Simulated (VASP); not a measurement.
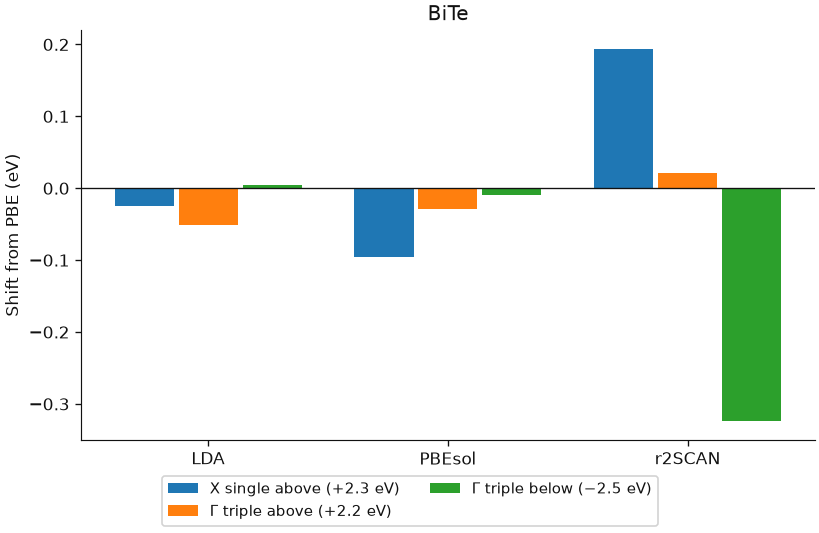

Levels near the Fermi level of rocksalt BiTe, space group Fm-3m, 2 atoms in the primitive cell (cubic a = 6.470 Å), a metal, by four methods on one cell, as shifts from PBE. Each level is counted from the Fermi level of its run and named by k point, degeneracy (spin aside) and side; the legend gives its PBE energy.

Which method departs most from PBE, and how?

Answer. r2SCAN: it moves X single above by +0.19 eV, Γ triple above by +0.02 eV and Γ triple below by −0.32 eV. At these levels the other methods stay within 0.10 eV of PBE.

| method | X single above (eV) | Γ triple above (eV) | Γ triple below (eV) |
| --- | --- | --- | --- |
| LDA | 2.27 | 2.15 | −2.49 |
| PBE | 2.29 | 2.20 | −2.50 |
| PBEsol | 2.20 | 2.17 | −2.51 |
| r2SCAN | 2.49 | 2.22 | −2.82 |

Settings. LDA: VASP PAW LDA potentials, release 64 (Bi_d, Te), 10×10×10 k mesh, 520 eV cutoff, Fermi-Dirac smearing of 0.03 eV (VASP 6.6.1). PBE: VASP PAW PBE potentials, release 64 (Bi_d, Te), 6×6×6 k mesh, 520 eV cutoff, Fermi-Dirac smearing of 0.1 eV (VASP 6.6.1). PBEsol: VASP PAW PBE potentials, release 64 (Bi_d, Te), 10×10×10 k mesh, 520 eV cutoff, Fermi-Dirac smearing of 0.03 eV (VASP). r2SCAN: VASP PAW PBE potentials, release 64 (Bi_d, Te), 10×10×10 k mesh, 520 eV cutoff, Fermi-Dirac smearing of 0.03 eV (VASP). No run carries moments or holds spin-orbit coupling.

Spin-orbit coupling is left out, which matters for Bi and Te. PBEsol and r2SCAN: the PAW data sets were made with another functional. PBE: the k mesh is thin for a metal, so its Fermi level is uncertain. PBE: the cell was derived from a database entry in an earlier step, so it needn't be the measured one. The meshes or smearings differ, which moves the Fermi levels.

Run times: 4 timed runs behind this (inputs of 2 atoms) took 15 s to 6.2 min of wall time each, on one MPI rank of AMD EPYC 9R45 (Zen 5) or Intel Xeon Platinum 8375C (Ice Lake). For example: PBE single point, 15 s; PBEsol single point, 77 s; LDA single point, 1.7 min. Launch command: `mpirun -np 1 vasp_std > vasp.out`. Each time covers all that its run computed. The hosts were shared, so the times are rough.
